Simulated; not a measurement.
**C10O: single-point calculation**

C10O (slab, 11 atoms in the cell), computed with DFT PBE+D3(BJ), scalar-relativistic, plane waves, PAW, no spin polarisation.

The structure derives from a Materials Project entry. It belongs to a series of runs on one base structure; here: O lifted by +2.00 A from its best place. Figures and captions count atoms from 1; the log counts them from 0 in places.

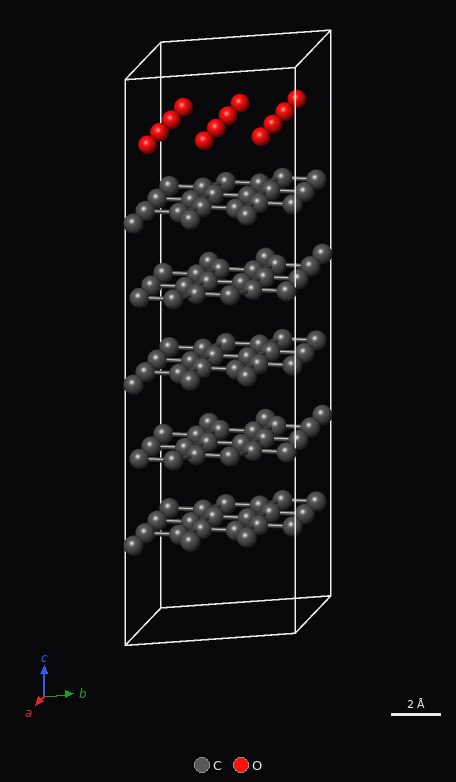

*The input geometry (ball-and-stick view of the 3 × 3 repeat of the cell, with the vacuum cut short, seen slightly off an axis). An atom can appear more than once, as a periodic image.*

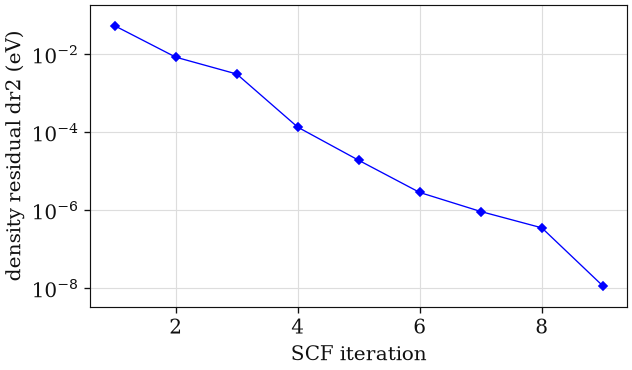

*Convergence of the self-consistent field: density residual dr2 against the SCF iteration.*

The residual falls at every step.

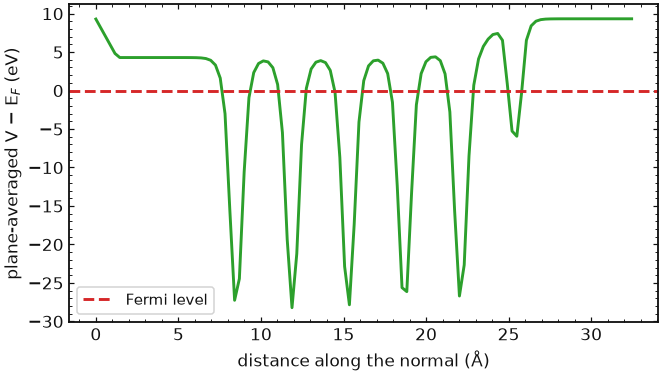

*Plane average of the electrostatic potential energy of an electron across the cell, from the Fermi level.*

The vacuum level lies 9.32 eV above the Fermi level on the upper side and 4.29 eV on the lower.

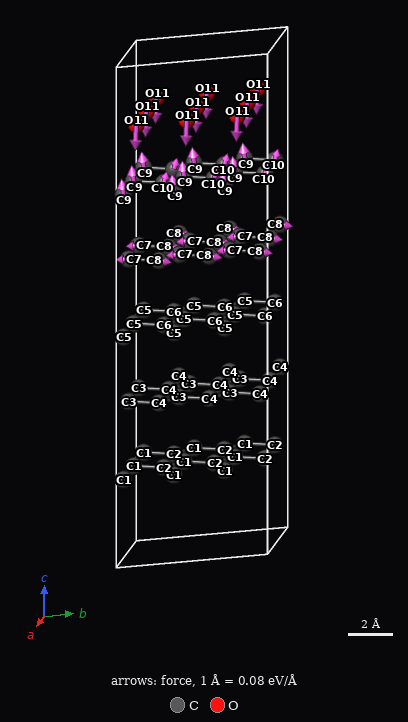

*Forces on the atoms as pink arrows (ball-and-stick view of the 2 × 3 repeat of the cell, with the vacuum cut short, seen slightly off an axis; atoms are numbered from 1 in the order of the input); the smallest are left out.*

The largest act on O11 (0.10 eV/Å); C9 (0.06 eV/Å); C7, C8 (0.05 eV/Å); C10 (0.04 eV/Å). The geometry is not a stationary point of this energy.

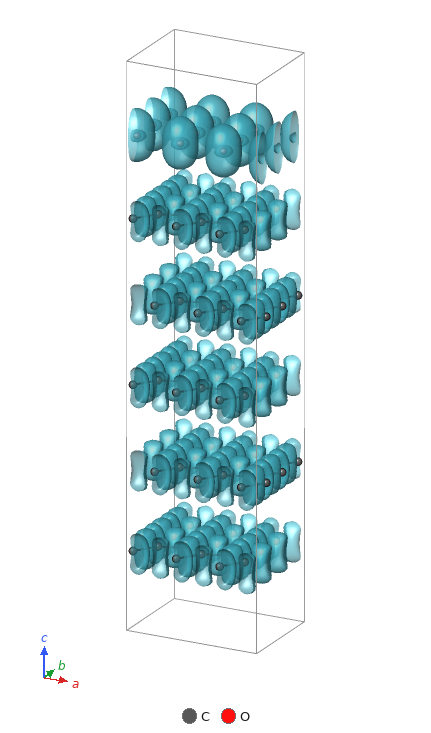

*Isosurface of the ELF at 0.7 (cyan), seen slightly off an axis. Only the valence region is drawn (cores and ρ < 0.01 e/Å³ removed). Sticks mark near contacts.*

Values along some short contacts: C–C (1.42 Å): the ELF peaks at about 0.95 between the atoms (a covalent bond). In a PAW calculation such maps are meaningful between the atoms, not at the nuclei.

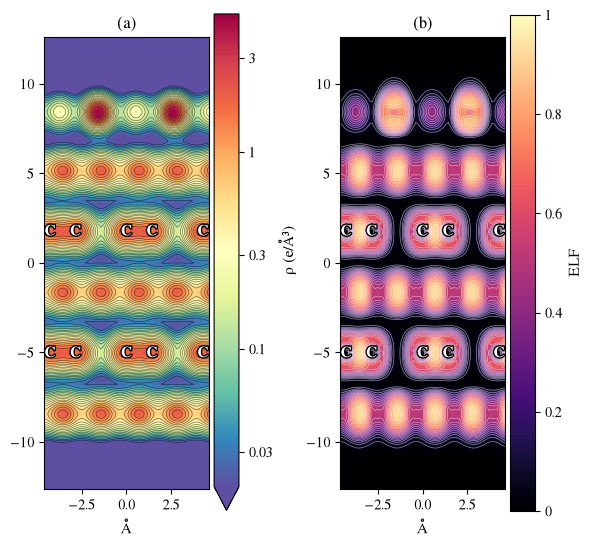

*(a) valence pseudo-density; (b) electron localisation function on the (110) plane of the calculation cell, a cut from vacuum to vacuum.*

Atoms in the plane: C. The density dies away to nearly zero in the vacuum.

The input and output of the run follow.

### Input file
```yaml
crystal:
  lattice:
    - [2.4655379958, 0.0, 0.0]
    - [-1.2327689979, 2.1341461202, 0.0]
    - [0.0, 0.0, 32.5979677131]
  atoms:
    - { symbol: C, position: [0.0833101794, 0.1666203587, 0.2607524516] }
    - { symbol: C, position: [0.4166898207, 0.8333796413, 0.2607524516] }
    - { symbol: C, position: [0.5833101794, 0.1666203587, 0.3650391123] }
    - { symbol: C, position: [0.9166898206, 0.8333796413, 0.3650391123] }
    - { symbol: C, position: [0.0833101794, 0.1666203587, 0.469323241] }
    - { symbol: C, position: [0.4166898207, 0.8333796413, 0.469323241] }
    - { symbol: C, position: [0.5833101794, 0.1666203587, 0.5736099016] }
    - { symbol: C, position: [0.9166898206, 0.8333796413, 0.5736099016] }
    - { symbol: C, position: [0.0833101794, 0.1666203587, 0.6778940303] }
    - { symbol: C, position: [0.4166898207, 0.8333796413, 0.6778940303] }
    - { symbol: O, position: [0.0833101794, 0.4166203587, 0.7787092417] }
basis:
  ecutwfc: 420
kpoints:
  mp_grid: { grid: [12, 12, 1] }
hamiltonian:
  xc: pbe
  dispersion: d3bj
scf:
  occupations: { method: gaussian, width: 0.1 }
output:
  forces: true
  stress: true
  eigenvalues: true
  write_density: true
  write_potential: true
  elf: true
  volumetric_format: npy
efield:
  axis: 3
  dipole_correction: true
  ramp_width: 0.04
```

Run as:
```bash
dft run input.yaml --threads 2 --pin off --max-ram 5120MiB --backend cpu --events-out ev --progress --plain --runs-dir out
```

### The program's output
```
Engine: dft, x86_64-unknown-linux-gnu
Pseudopotentials: kind: paw
Pseudopotential: C, paw, valence charge 4, recommended cutoff 420 eV (normal), C.paw
Pseudopotential: O, paw, valence charge 6, recommended cutoff 420 eV (normal), O.paw
Functional definition: PBE
  parameter kappa = 0.804
  parameter beta = 0.06672455060314922
  exchange = pbe_x(kappa = kappa, mu = beta*pi^2/3)
  correlation = pbe_c(beta = beta)
Crystal: 11 atoms, lattice volume = 171.525 Å³
Basis set: ecut = 420 eV, 3239 PW (Γ), exchange–correlation on 36×36×450 points (8 copies of the dense FFT grid, shifted against one another)
Bands: 34, of which v1, the nominal top of the filled ones, is band 23 counted from 1 (22 counted from 0)
Symmetry: 1 space group operations
Space group: P1 (ITA 1), of the structure as read, at distance tolerance 5.6e-5 Å
k-points: 74 of 144 (time reversal used)
Non-local potential: C, projectors of the file, l = 0: 2, l = 1: 2, l = 2: 1
Non-local potential: O, projectors of the file, l = 0: 2, l = 1: 2, l = 2: 1
PAW form: soft (Blöchl's): semilocal exchange-correlation on the pseudo side does not see the compensation charge
PAW one-centre angular grid: C, 110 points (default); XC on 64 Gauss nodes
PAW one-centre angular grid: O, 110 points (default); XC on 64 Gauss nodes
Initial density: superposition of atomic densities (neutral atoms: chi_scale 0, normalization atom), corrected by the library's trained network
Initial wavefunctions: pseudopotential atomic-orbital guess
Functional: x = pbe(κ = 0.804, μ = 0.2195149727645171), c = pbe(β = 0.06672455060314922)
SCF iter   1: F=—  HF=-3072.750617 eV  |F-HF|=—  |Δ(HF+E_count)|=         —  Δρ=2.97e-3  dr2=5.34e-2  ethr=1.77e-3  p=-0.140 e·Å  D=-1.47e-1 V/Å  ΔV_dip=4.80 eV  dr2_dipole=5.97e-3  V_vac-E_F(+/−)=9.34/4.54 eV  ⟨swp⟩=9.6  Hψ=14871  notcnv=0  defer=165
efield: sawtooth ramp at fractional position 0.9997 (placed from the atoms, in the widest stretch of the axis that holds none; the zero of the levels goes with the place), width 0.0400; the density the first Hamiltonian is built on has a dipole p = -0.140 e·Å; the dipole correction subtracts the counter field D = -1.47e-1 V/Å, which shifts the + side's vacuum level by +4.80 eV against the − side's; the planar-averaged density in the ramp window peaks in size at 4.4e-5 e/Å³
preconditioner: auto → LDOS  [metal: Δε(μ)=0.016 eV  Ē_g=14.584 eV  σ=0.100 eV  W_gap=0.09  n_scr=22 (ndim 8)  ℏωp=19.2 eV  f_vac=0.388  D(μ)=4.01/eV (n_scr^D=20)  β→1.0]
SCF iter   2: F=—  HF=-3072.740254 eV  |F-HF|=—  |Δ(HF+E_count)|=   1.04e-2  Δρ=1.30e-3  dr2=8.37e-3  ethr=1.16e-4  p=-0.149 e·Å  D=-1.57e-1 V/Å  ΔV_dip=5.11 eV  dr2_dipole=8.24e-4  V_vac-E_F(+/−)=9.29/4.18 eV  ⟨swp⟩=2.4  Hψ=4938  notcnv=0  defer=275
SCF iter   3: F=—  HF=-3072.739560 eV  |F-HF|=—  |Δ(HF+E_count)|=   6.94e-4  Δρ=7.76e-4  dr2=3.09e-3  ethr=1.82e-5  p=-0.144 e·Å  D=-1.52e-1 V/Å  ΔV_dip=4.96 eV  dr2_dipole=1.23e-5  V_vac-E_F(+/−)=9.31/4.35 eV  ⟨swp⟩=2.0  Hψ=3657  notcnv=0  defer=275
SCF iter   4: F=—  HF=-3072.738829 eV  |F-HF|=—  |Δ(HF+E_count)|=   7.31e-4  Δρ=1.76e-4  dr2=1.34e-4  ethr=6.72e-6  p=-0.146 e·Å  D=-1.54e-1 V/Å  ΔV_dip=5.03 eV  dr2_dipole=3.42e-5  V_vac-E_F(+/−)=9.31/4.28 eV  ⟨swp⟩=2.2  Hψ=3338  notcnv=0  defer=275
SCF iter   5: F=—  HF=-3072.738825 eV  |F-HF|=—  |Δ(HF+E_count)|=   4.43e-6  Δρ=6.56e-5  dr2=1.89e-5  ethr=2.92e-7  p=-0.146 e·Å  D=-1.54e-1 V/Å  ΔV_dip=5.02 eV  dr2_dipole=1.42e-6  V_vac-E_F(+/−)=9.31/4.29 eV  ⟨swp⟩=2.8  Hψ=3848  notcnv=0  defer=275
SCF iter   6: F=—  HF=-3072.738728 eV  |F-HF|=—  |Δ(HF+E_count)|=   9.67e-5  Δρ=2.51e-5  dr2=2.83e-6  ethr=4.10e-8  p=-0.146 e·Å  D=-1.54e-1 V/Å  ΔV_dip=5.03 eV  dr2_dipole=3.06e-9  V_vac-E_F(+/−)=9.32/4.29 eV  ⟨swp⟩=2.1  Hψ=3182  notcnv=0  defer=269
SCF iter   7: F=—  HF=-3072.738731 eV  |F-HF|=—  |Δ(HF+E_count)|=   2.76e-6  Δρ=1.66e-5  dr2=9.20e-7  ethr=6.15e-9  p=-0.146 e·Å  D=-1.54e-1 V/Å  ΔV_dip=5.03 eV  dr2_dipole=2.90e-8  V_vac-E_F(+/−)=9.32/4.29 eV  ⟨swp⟩=2.2  Hψ=2983  notcnv=0  defer=269
SCF iter   8: F=—  HF=-3072.738732 eV  |F-HF|=—  |Δ(HF+E_count)|=   7.42e-7  Δρ=7.54e-6  dr2=3.51e-7  ethr=2.00e-9  p=-0.146 e·Å  D=-1.54e-1 V/Å  ΔV_dip=5.03 eV  dr2_dipole=3.34e-9  V_vac-E_F(+/−)=9.32/4.29 eV  ⟨swp⟩=2.0  Hψ=3631  notcnv=0  defer=269
SCF iter   9: F=-3072.738732 eV  HF=-3072.738732 eV  |F-HF|=7.60e-8  |Δ(HF+E_count)|=   2.78e-8  Δρ=1.68e-6  dr2=1.14e-8  ethr=2.17e-10  p=-0.146 e·Å  D=-1.54e-1 V/Å  ΔV_dip=5.04 eV  dr2_dipole=2.86e-10  V_vac-E_F(+/−)=9.32/4.29 eV  ⟨swp⟩=24.6  Hψ=24997  notcnv=0
the search or the solves at the SCF's close seem to have found levels that the self-consistency loop had missed (the run counts 1). By its estimate they hold under 1e-12 electrons; where the run keeps them, the occupations were computed again with them
SCF 1 converged in 9 iterations: F = -3072.738732 eV  dr2 = 1.14e-8
  greatest PAW one-centre occupation: 0.894 electrons in one spin orbital (limit 2), on the O atom at site 10 (counted from 0), in its partial waves of l = 0
WARN: The output density's exchange-correlation potential varies sharply where the density is thin. Do not read a vacuum level from v_tot or v_xc, or from such a field of the output density. On a cell that repeats whose density bears no net charge and no dipole along the vacuum's axis use v_es (v_loc + v_h of the components); under efield.dipole_correction with no amplitude use v_es + v_field, which holds any external_charges[].barrier, or the levels of the report's work_function block, which leave it out; under a non-zero efield.amplitude the vacuum is tilted and has no level; on a cell that repeats and bears such a dipole with no correction it is tilted too, and efield.dipole_correction with no amplitude gives each side of its ramp a level where efield: is served; in a cell that repeats whose density bears a net charge (total_charge, or a fill off its count) it is curved and has none; of a slab under crystal.periodic whose density bears no net charge use v_es, which has a level on each side, short of where the two are joined; of another it falls or rises all the way out and has none; of a slab beside external_charges read slab_vacuum_level instead, which it has where they leave it neutral. The grid or the basis barely resolves most such structure, and the values can differ between equally converged runs; as a rule a tighter scf.convergence.dr2_threshold does not remove it. Where the density itself ripples (under the LDA too) a higher basis.ecutwfc lessens it. The files hold the spikes' plane waves up to the density's cutoff. Files: v_tot_of_output_density and the like, and their columns of v_z.tsv (output.write_potential); v_xc_of_output_density and the like, and their columns of v_comp_z.tsv (output.write_potential_components). Measured: with its Gaussian average of σ = 0.25 Å subtracted twice, the exchange-correlation potential is over 0.1 eV at 10 of the grid points where the equally averaged density (valence and model cores) is under 1e-3 e/Å³, and 0.162 eV at the most among them, at an averaged density of 6.0e-8 e/Å³. The input density's (outcome.potential() and, of a run that writes arrays, v_tot and v_xc) is over 0.1 eV, so measured, at 366 points of its own thin density, 0.160 eV at the most. See output.write_potential in the manual, Limitations
SCF converged after 9 iterations
Free energy (F): -3072.738732 eV
Harris-Foulkes:  -3072.738732 eV  (|F-HF|=7.60e-8)
Internal energy: -3072.720026 eV  (E = F + TS)
E sigma→0 (E₀):  -3072.729379 eV
Entropy (-TS):   -0.018705 eV (-1.700 meV/atom)
Fermi energy:    0.559627 eV
Dipole field:    D = -0.154495 V/Å  (p = -0.146446 e·Å, saw-weighted, corrected)
Work function:   Φ+ = 9.3240 eV   Φ− = 4.2876 eV
Levels:          The Fermi level and band energies are counted from a zero that moves with the ramp; work functions are not
--- Per-component energies (eV) ---
  E_band       = -365.872674
  E_kinetic    = 1071.202330
  E_local      = -33705.637371  (includes V_loc(G=0)·N_el)
  E_nonlocal   = 321.825820
  E_hartree    = 16365.955270
  E_xc         = -549.375992
  E_vxc        = -682.423448  (∫ρ·V_xc dr)
  E_paw        = -1148.777165  (= ΣΔE_a)
  E_vpaw       = -100.459820  (= ΣTr[D̂ρ^β])
  E_aug_tail   = 0.002163  (compensation charges beyond the density's cutoff)
  E_efield     = 0.011313  (sawtooth field / dipole correction)
  E_vefield    = -2.306192  (∫n·V_field dr)
  E_ewald      = 14573.557199
  E_disp       = -1.483592  (pairwise vdW)
  E_smearing   = -0.018705  (= −TS)
  E_closure    = -0.000000  (closes the sum)
  Σ components = -3072.738732   (vs F -3072.738732, Δ=0.00e0)
--- Forces (eV/Å), atoms counted from 1 ---
  atom   1  C      0.00002348    -0.01011460     0.00128929
  atom   2  C     -0.00002352     0.01011561     0.00129057
  atom   3  C      0.00002008    -0.00094957    -0.00085376
  atom   4  C     -0.00002027     0.00094998    -0.00084934
  atom   5  C      0.00010975    -0.01677657     0.00183875
  atom   6  C     -0.00011321     0.01678530     0.00185428
  atom   7  C      0.00031525    -0.04993965    -0.00536025
  atom   8  C     -0.00040491     0.04986625    -0.00528370
  atom   9  C      0.00109504    -0.00805043     0.06333314
  atom  10  C     -0.00751546     0.01021672     0.04314973
  atom  11  O      0.00651406    -0.00210289    -0.10050586
  max |Σ_I F_I| component: 9.71e-5 eV/Å
--- Stress (GPa, compression-positive) ---
       -2.835858       0.014371       0.020272
        0.014371      -2.555001      -0.006304
        0.020272      -0.006304      -0.319094
  P = ⅓ Tr σ = -1.9033 GPa (-19.033 kbar)
--- Band table (eV; the first three rows and the last of 74) ---
  k-point 0: bands = ["-19.0269", "-18.9331", "-18.8457", "-18.7393", "-17.9598", "-16.4191", "-7.7133", "-7.3027", "-6.7856", "-6.2953", "-5.7245", "-2.4629", "-2.4531", "-2.4411", "-2.4358", "-2.3988", "-2.3934", "-2.2866", "-2.2824", "-1.5107", "-1.5032", "-0.9916", "1.8324", "1.8347", "4.1495", "5.2868", "5.9594", "6.6765", "7.8852", "8.8212", "8.9026", "8.9215", "8.9422", "8.9439"]
  k-point 1: bands = ["-18.8618", "-18.7687", "-18.6821", "-18.5758", "-17.7961", "-16.3228", "-7.5131", "-7.1044", "-6.5902", "-6.1033", "-5.5324", "-3.1066", "-3.0869", "-3.0450", "-2.9337", "-2.8032", "-2.7806", "-2.7384", "-2.6262", "-2.1530", "-1.8495", "-0.9018", "1.5100", "1.7711", "4.3705", "5.4892", "6.1753", "6.8759", "8.0744", "8.9468", "9.0029", "9.0461", "9.0725", "9.1676"]
  k-point 2: bands = ["-18.3683", "-18.2772", "-18.1931", "-18.0870", "-17.3067", "-16.0488", "-6.9174", "-6.5149", "-6.0096", "-5.5330", "-4.9619", "-4.7523", "-4.7243", "-4.6832", "-4.5717", "-3.7881", "-3.5997", "-3.5757", "-3.5338", "-3.4215", "-2.6432", "-0.6505", "0.6632", "1.6066", "5.0326", "6.0963", "6.8202", "7.4714", "8.5957", "8.8719", "8.9972", "9.0118", "9.1099", "9.6267"]
  k-point 73: bands = ["-14.6983", "-13.7033", "-13.6914", "-13.6482", "-13.5316", "-12.7369", "-12.6643", "-12.6484", "-12.6045", "-12.4810", "-11.6927", "-5.8437", "-5.8275", "-5.7846", "-5.6718", "-4.8885", "-2.5857", "-1.8306", "-1.8207", "-1.7717", "-1.6461", "-0.8074", "0.5118", "0.9792", "2.2720", "2.3229", "2.4041", "2.5398", "3.3549", "7.9756", "7.9856", "8.0291", "8.1494", "8.9664"]
```

### Results in brief

- outcome: converged
- electrons treated: 46
- free energy: −3072.7387 eV
- work function, top face: 9.32 eV
- work function, bottom face: 4.29 eV
- Fermi energy: 0.560 eV
- gap on the k-point mesh: none (metallic)
- work function (upper face): 9.32 eV
- largest force (length of the vector): 0.101 eV/Å
- hardware: 2 threads of AMD EPYC (Zen 5), 32 GiB of memory available, shared host
- wall time: 7.4 s (CPU time 15 s)
- peak memory: 0.68 GiB

### Notes

Warnings of the run: the exchange-correlation potential is rough where the density is thin.
